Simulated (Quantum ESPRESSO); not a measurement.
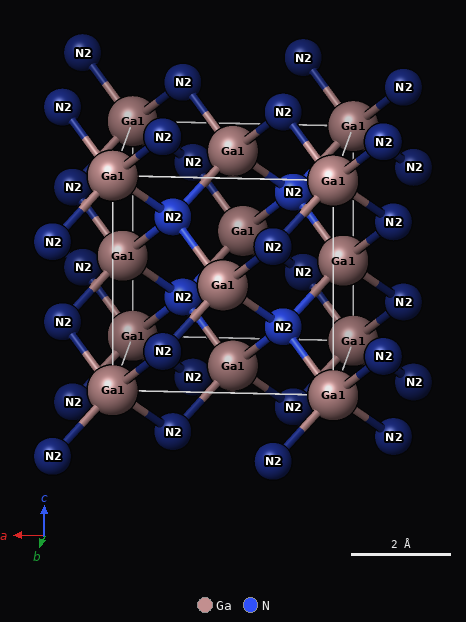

The structure as given in the input (ball-and-stick view of the cell 4 times as large as that of the calculation, set on its symmetry axes, seen at an oblique angle; neighbours outside the cell are drawn fainter; atoms are numbered from 1 in the order of the input). Near neighbours in the crystal (not all of them lie inside the picture): Ga has 4 N at 1.95 Å; N has 4 Ga at 1.95 Å.

# Electronic-structure run of GaN (part 1 of 2)

- system: GaN (F-43m, 2 atoms in the cell)
- method: Kohn-Sham DFT of a periodic cell, LDA, GBRV 1.5 LDA, no spin polarisation (Quantum ESPRESSO 7.5)

The structure derives from a Materials Project entry.

### The program's output
```
This program is part of the open-source Quantum ESPRESSO suite
     for quantum simulation of materials; please cite
         "P. Giannozzi et al., J. Phys.:Condens. Matter 21 395502 (2009);
         "P. Giannozzi et al., J. Phys.:Condens. Matter 29 465901 (2017);
         "P. Giannozzi et al., J. Chem. Phys. 152 154105 (2020);
          URL
     in publications or presentations arising from this work. More details at

     Message from routine setup:
     using ibrav=0 with symmetry is DISCOURAGED, use correct ibrav instead

     G-vector sticks info
     --------------------
     sticks:   dense  smooth     PW     G-vecs:    dense   smooth      PW
     Sum         913     439    151                17933     6231    1211

     Using Slab Decomposition

     bravais-lattice index     =            0
     lattice parameter (alat)  =       6.0224  a.u.
     unit-cell volume          =     154.4542 (a.u.)^3
     number of atoms/cell      =            2
     number of atomic types    =            2
     number of electrons       =        24.00
     number of Kohn-Sham states=           19
     kinetic-energy cutoff     =      45.0000  Ry
     charge density cutoff     =     360.0000  Ry
     scf convergence threshold =      4.0E-10
     mixing beta               =       0.5000
     number of iterations used =            8  plain     mixing
     Exchange-correlation= SLA  PZ   NOGX NOGC
                           (   1   1   0   0   0   0   0)

     celldm(1)=   6.022427  celldm(2)=   0.000000  celldm(3)=   0.000000
     celldm(4)=   0.000000  celldm(5)=   0.000000  celldm(6)=   0.000000

     crystal axes: (cart. coord. in units of alat)
               a(1) = (   0.000000   0.707107   0.707107 )
               a(2) = (   0.707107   0.000000   0.707107 )
               a(3) = (   0.707107   0.707107   0.000000 )

     reciprocal axes: (cart. coord. in units 2 pi/alat)
               b(1) = ( -0.707107  0.707107  0.707107 )
               b(2) = (  0.707107 -0.707107  0.707107 )
               b(3) = (  0.707107  0.707107 -0.707107 )

     PseudoPot. # 1 for Ga read from file:
     ga_lda_v1.4.uspp.F.UPF
     Pseudo is Ultrasoft + core correction, Zval = 19.0
     Generated by new atomic code, or converted to UPF format
     Using radial grid of  871 points,  6 beta functions with:
                l(1) =   0
                l(2) =   0
                l(3) =   1
                l(4) =   1
                l(5) =   2
                l(6) =   2
     Q(r) pseudized with  8 coefficients,  rinner =    1.250   1.250   1.250
                                                       1.250   1.250

     PseudoPot. # 2 for N  read from file:
     n_lda_v1.2.uspp.F.UPF
     Pseudo is Ultrasoft + core correction, Zval =  5.0
     Generated by new atomic code, or converted to UPF format
     Using radial grid of  729 points,  4 beta functions with:
                l(1) =   0
                l(2) =   0
                l(3) =   1
                l(4) =   1
     Q(r) pseudized with  8 coefficients,  rinner =    0.900   0.900   0.900

     atomic species   valence    mass     pseudopotential
     Ga               19.00    69.72300     Ga( 1.00)
     N                 5.00    14.00700     N ( 1.00)

     24 Sym. Ops. (no inversion) found

   Cartesian axes

     site n.     atom                  positions (alat units)
         1        Ga     tau(   1) = (   0.0000000   0.0000000   0.0000000  )
         2        N      tau(   2) = (   0.3535534   0.3535534   0.3535534  )

     number of k points=    47  Fermi-Dirac smearing, width (Ry)=  0.0037
                       cart. coord. in units 2pi/alat
        k(    1) = (   0.0000000   0.0000000   0.0000000), wk =   0.0020000
        k(    2) = (   0.0707107   0.0707107  -0.0707107), wk =   0.0160000
        k(    3) = (   0.1414214   0.1414214  -0.1414214), wk =   0.0160000
        k(    4) = (   0.2121320   0.2121320  -0.2121320), wk =   0.0160000
        k(    5) = (   0.2828427   0.2828427  -0.2828427), wk =   0.0160000
        k(    6) = (  -0.3535534  -0.3535534   0.3535534), wk =   0.0080000
        k(    7) = (   0.1414214  -0.0000000   0.0000000), wk =   0.0120000
        k(    8) = (   0.2121320   0.0707107  -0.0707107), wk =   0.0480000
        k(    9) = (   0.2828427   0.1414214  -0.1414214), wk =   0.0480000
        k(   10) = (   0.3535534   0.2121320  -0.2121320), wk =   0.0480000
        k(   11) = (  -0.2828427  -0.4242641   0.4242641), wk =   0.0480000
        k(   12) = (  -0.2121320  -0.3535534   0.3535534), wk =   0.0480000
        k(   13) = (  -0.1414214  -0.2828427   0.2828427), wk =   0.0480000
        k(   14) = (  -0.0707107  -0.2121320   0.2121320), wk =   0.0480000
        k(   15) = (   0.0000000  -0.1414214   0.1414214), wk =   0.0240000
        k(   16) = (   0.2828427  -0.0000000   0.0000000), wk =   0.0120000
        k(   17) = (   0.3535534   0.0707107  -0.0707107), wk =   0.0480000
        k(   18) = (   0.4242641   0.1414214  -0.1414214), wk =   0.0480000
        k(   19) = (  -0.2121320  -0.4949747   0.4949747), wk =   0.0480000
        k(   20) = (  -0.1414214  -0.4242641   0.4242641), wk =   0.0480000
        k(   21) = (  -0.0707107  -0.3535534   0.3535534), wk =   0.0480000
        k(   22) = (   0.0000000  -0.2828427   0.2828427), wk =   0.0240000
        k(   23) = (   0.4242641   0.0000000  -0.0000000), wk =   0.0120000
        k(   24) = (   0.4949747   0.0707107  -0.0707107), wk =   0.0480000
        k(   25) = (  -0.1414214  -0.5656854   0.5656854), wk =   0.0480000
        k(   26) = (  -0.0707107  -0.4949747   0.4949747), wk =   0.0480000
        k(   27) = (  -0.0000000  -0.4242641   0.4242641), wk =   0.0240000
        k(   28) = (   0.5656854  -0.0000000   0.0000000), wk =   0.0120000
        k(   29) = (  -0.0707107  -0.6363961   0.6363961), wk =   0.0480000
        k(   30) = (   0.0000000  -0.5656854   0.5656854), wk =   0.0240000
        k(   31) = (  -0.7071068   0.0000000   0.0000000), wk =   0.0060000
        k(   32) = (   0.2828427   0.1414214   0.0000000), wk =   0.0480000
        k(   33) = (   0.3535534   0.2121320  -0.0707107), wk =   0.0960000
        k(   34) = (  -0.2828427  -0.4242641   0.5656854), wk =   0.0960000
        k(   35) = (  -0.2121320  -0.3535534   0.4949747), wk =   0.0480000
        k(   36) = (   0.4242641   0.1414214  -0.0000000), wk =   0.0480000
        k(   37) = (  -0.2121320  -0.4949747   0.6363961), wk =   0.0960000
        k(   38) = (  -0.1414214  -0.4242641   0.5656854), wk =   0.0960000
        k(   39) = (  -0.0707107  -0.3535534   0.4949747), wk =   0.0960000
        k(   40) = (   0.0000000  -0.2828427   0.4242641), wk =   0.0480000
        k(   41) = (  -0.1414214  -0.5656854   0.7071068), wk =   0.0480000
        k(   42) = (  -0.0707107  -0.4949747   0.6363961), wk =   0.0960000
        k(   43) = (  -0.0000000  -0.4242641   0.5656854), wk =   0.0480000
        k(   44) = (  -0.7071068   0.1414214   0.0000000), wk =   0.0240000
        k(   45) = (  -0.1414214  -0.4242641   0.7071068), wk =   0.0480000
        k(   46) = (  -0.0707107  -0.3535534   0.6363961), wk =   0.0480000
        k(   47) = (  -0.7071068   0.2828427   0.0000000), wk =   0.0240000

     Dense  grid:    17933 G-vectors     FFT dimensions: (  40,  40,  40)

     Smooth grid:     6231 G-vectors     FFT dimensions: (  25,  25,  25)

     Initial potential from superposition of free atoms

     starting charge      23.0000, renormalised to      24.0000
     Starting wfcs are   16 randomized atomic wfcs +    3 random wfcs

     Self-consistent Calculation

     iteration #  1     ecut=    45.00 Ry     beta= 0.50
     Davidson diagonalization with overlap
     ethr =  1.00E-02,  avg # of iterations =  5.6

     total energy              =    -432.52952710 Ry
     estimated scf accuracy    <       5.66823886 Ry

     iteration #  2     ecut=    45.00 Ry     beta= 0.50
     Davidson diagonalization with overlap
     ethr =  1.00E-02,  avg # of iterations =  2.0

     total energy              =    -434.98565921 Ry
     estimated scf accuracy    <       1.81743313 Ry

     iteration #  3     ecut=    45.00 Ry     beta= 0.50
     Davidson diagonalization with overlap
     ethr =  7.57E-03,  avg # of iterations =  1.5

     total energy              =    -435.21500028 Ry
     estimated scf accuracy    <       0.09966472 Ry

     iteration #  4     ecut=    45.00 Ry     beta= 0.50
     Davidson diagonalization with overlap
     ethr =  4.15E-04,  avg # of iterations =  1.6

     total energy              =    -435.20694676 Ry
     estimated scf accuracy    <       0.02340842 Ry

     iteration #  5     ecut=    45.00 Ry     beta= 0.50
     Davidson diagonalization with overlap
     ethr =  9.75E-05,  avg # of iterations =  2.3

     total energy              =    -435.21382830 Ry
     estimated scf accuracy    <       0.00228548 Ry

     iteration #  6     ecut=    45.00 Ry     beta= 0.50
     Davidson diagonalization with overlap
     ethr =  9.52E-06,  avg # of iterations =  2.8

     total energy              =    -435.21435730 Ry
     estimated scf accuracy    <       0.00000387 Ry

     iteration #  7     ecut=    45.00 Ry     beta= 0.50
     Davidson diagonalization with overlap
     ethr =  1.61E-08,  avg # of iterations =  5.0

     total energy              =    -435.21437853 Ry
     estimated scf accuracy    <       0.00000146 Ry

     iteration #  8     ecut=    45.00 Ry     beta= 0.50
     Davidson diagonalization with overlap
     ethr =  6.09E-09,  avg # of iterations =  2.0

     total energy              =    -435.21437883 Ry
     estimated scf accuracy    <       0.00000002 Ry

     iteration #  9     ecut=    45.00 Ry     beta= 0.50
     Davidson diagonalization with overlap
     ethr =  7.72E-11,  avg # of iterations =  3.9

     total energy              =    -435.21437883 Ry
     estimated scf accuracy    <          3.3E-09 Ry

     iteration # 10     ecut=    45.00 Ry     beta= 0.50
     Davidson diagonalization with overlap
     ethr =  1.36E-11,  avg # of iterations =  2.0

     End of self-consistent calculation

          k = 0.0000 0.0000 0.0000 (   749 PWs)   bands (ev):

   -81.8534 -81.8534 -81.8534  -5.3417  -3.0362  -3.0362  -3.0362  -2.7128
    -2.7128  10.4690  10.4690  10.4690  12.2096  20.5867  20.5867  20.5867
    27.7499  29.1021  29.1022

          k = 0.0707 0.0707-0.0707 (   791 PWs)   bands (ev):

   -81.8550 -81.8543 -81.8543  -5.2289  -3.0225  -3.0225  -2.9963  -2.7142
    -2.7142   9.3775  10.3605  10.3605  13.0469  20.0825  20.7511  20.7511
    27.7760  27.8138  27.8138

          k = 0.1414 0.1414-0.1414 (   794 PWs)   bands (ev):

   -81.8554 -81.8546 -81.8546  -4.9486  -2.9907  -2.9907  -2.8250  -2.7131
    -2.7131   7.5598  10.0942  10.0942  14.0962  19.3100  21.0188  21.0188
    26.6841  27.0556  27.0556

          k = 0.2121 0.2121-0.2121 (   790 PWs)   bands (ev):

   -81.8553 -81.8548 -81.8548  -4.6631  -2.9625  -2.9625  -2.6996  -2.6996
    -2.3983   5.6659   9.7938   9.7938  14.7404  18.9673  21.0025  21.0025
    25.9754  27.5295  27.5295

          k = 0.2828 0.2828-0.2828 (   790 PWs)   bands (ev):

   -81.8558 -81.8549 -81.8549  -4.5045  -2.9502  -2.9502  -2.6771  -2.6771
    -1.7398   4.0558   9.5692   9.5692  14.9639  19.0031  20.7830  20.7830
    25.8048  28.9023  28.9023

          k =-0.3536-0.3536 0.3536 (   778 PWs)   bands (ev):

   -81.8556 -81.8547 -81.8547  -4.4613  -2.9480  -2.9480  -2.6659  -2.6659
    -1.3477   3.3420   9.4871   9.4871  14.9989  19.0639  20.6712  20.6712
    25.8461  29.8811  29.8811

          k = 0.1414-0.0000 0.0000 (   797 PWs)   bands (ev):

   -81.8548 -81.8547 -81.8547  -5.1919  -3.0103  -3.0103  -2.9990  -2.7231
    -2.7054   9.3880  10.1479  10.1479  13.3141  19.7405  20.9143  20.9143
    25.7087  29.1977  29.7962

          k = 0.2121 0.0707-0.0707 (   797 PWs)   bands (ev):

   -81.8552 -81.8548 -81.8547  -4.9690  -2.9897  -2.9773  -2.8834  -2.7193
    -2.6981   8.0548   9.8077   9.9229  14.2142  19.0614  21.0238  21.2592
    24.6441  28.8568  28.9819

          k = 0.2828 0.1414-0.1414 (   795 PWs)   bands (ev):

   -81.8555 -81.8549 -81.8548  -4.6909  -2.9643  -2.9449  -2.7602  -2.6855
    -2.4862   6.2980   9.4864   9.5856  15.0075  18.7003  20.6577  21.4021
    25.0271  28.0257  28.9508

          k = 0.3536 0.2121-0.2121 (   789 PWs)   bands (ev):

   -81.8555 -81.8551 -81.8548  -4.5071  -2.9498  -2.9290  -2.7254  -2.6690
    -1.8772   4.6246   9.2031   9.2958  15.4279  18.5635  20.5003  21.2390
    25.9150  28.0429  29.7957

          k =-0.2828-0.4243 0.4243 (   791 PWs)   bands (ev):

   -81.8557 -81.8552 -81.8550  -4.4392  -2.9464  -2.9266  -2.6941  -2.6649
    -1.3196   3.5672   8.9096   9.2897  15.5758  18.4622  20.6301  21.0285
    26.4645  28.9271  30.1124

          k =-0.2121-0.3536 0.3536 (   791 PWs)   bands (ev):

   -81.8557 -81.8552 -81.8549  -4.4523  -2.9455  -2.9303  -2.6837  -2.6832
    -1.4544   3.8068   8.7919   9.4657  15.5901  18.5224  20.5734  20.9869
    26.6892  28.5619  29.6100

          k =-0.1414-0.2828 0.2828 (   790 PWs)   bands (ev):

   -81.8556 -81.8549 -81.8549  -4.5559  -2.9490  -2.9429  -2.7132  -2.6972
    -2.0946   5.1460   8.8948   9.7704  15.4018  18.7327  20.4271  21.1237
    26.7786  26.7814  29.3287

          k =-0.0707-0.2121 0.2121 (   799 PWs)   bands (ev):

   -81.8555 -81.8549 -81.8549  -4.7819  -2.9719  -2.9662  -2.7423  -2.7288
    -2.6043   6.8670   9.2297  10.1052  14.8080  19.0289  20.6093  21.1827
    25.8592  26.7128  29.1444

          k = 0.0000-0.1414 0.1414 (   797 PWs)   bands (ev):

   -81.8550 -81.8548 -81.8546  -5.0604  -3.0062  -2.9958  -2.9185  -2.7250
    -2.7021   8.4375   9.7914  10.3404  13.8509  19.5442  20.8676  20.9371
    26.2952  26.7961  29.2049

          k = 0.2828-0.0000 0.0000 (   801 PWs)   bands (ev):

   -81.8552 -81.8550 -81.8550  -4.8288  -2.9393  -2.9393  -2.8818  -2.6860
    -2.6809   7.8256   9.3876   9.3876  14.6772  18.2402  21.7521  21.7521
    22.7926  31.0899  31.7860

          k = 0.3536 0.0707-0.0707 (   804 PWs)   bands (ev):

   -81.8557 -81.8552 -81.8552  -4.6182  -2.9216  -2.8984  -2.8327  -2.6733
    -2.4260   6.6813   8.9444   9.0082  15.1938  17.8585  21.0159  22.1320
    23.3350  30.8238  31.0188

          k = 0.4243 0.1414-0.1414 (   797 PWs)   bands (ev):

   -81.8557 -81.8552 -81.8552  -4.4593  -2.9233  -2.8748  -2.7975  -2.6607
    -1.8618   5.2704   8.3542   8.7960  15.6754  17.9427  20.3895  22.1536
    24.4591  30.5335  31.1291
```

Cost: a run of the LDA band structure behind this (2 atoms in its input) needed 21 s of wall time on one thread of Arm Neoverse V1. The host was shared, so the time is rough.
